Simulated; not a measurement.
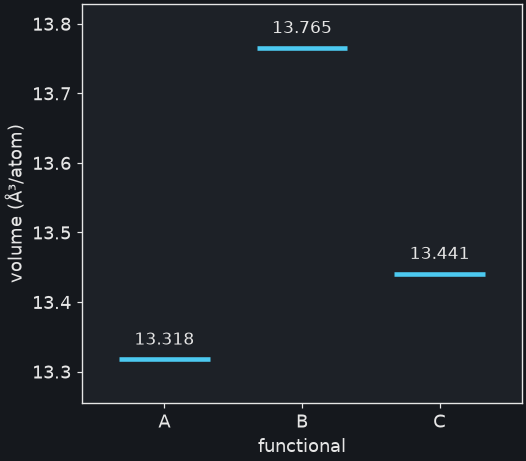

The figure shows the volume by functional for Ru, space group P6_3/mmc (No. 194). The labels are replaced by letters. In alphabetical order the cases are: PBE; PBE+D3(BJ); PBEsol.

Cell as given: a = 2.706 Å, b = 2.706 Å, c = 4.282 Å, α = 90.00°, β = 90.00°, γ = 120.00°; 2 atoms.

How it was computed, with an electronic-structure code: volume and cell lengths of one structure relaxed by several density functionals; plane waves with PAW datasets, Γ-centred k mesh. All runs: no spin polarisation.

- occupations: Gaussian
- smearing width: 0.1 eV

The space group named is that of the starting cell.

> Which letter stands for which functional?

A: PBEsol (13.3 Å³/atom); B: PBE (13.8 Å³/atom); C: PBE+D3(BJ) (13.4 Å³/atom).

Timing: 3 of the runs behind this took 4.9 to 62 s of wall time each, on 1 to 4 threads of AMD EPYC 7R43 (Zen 3) or Intel Xeon Platinum 8488C (Sapphire Rapids). Shared hosts; development build.
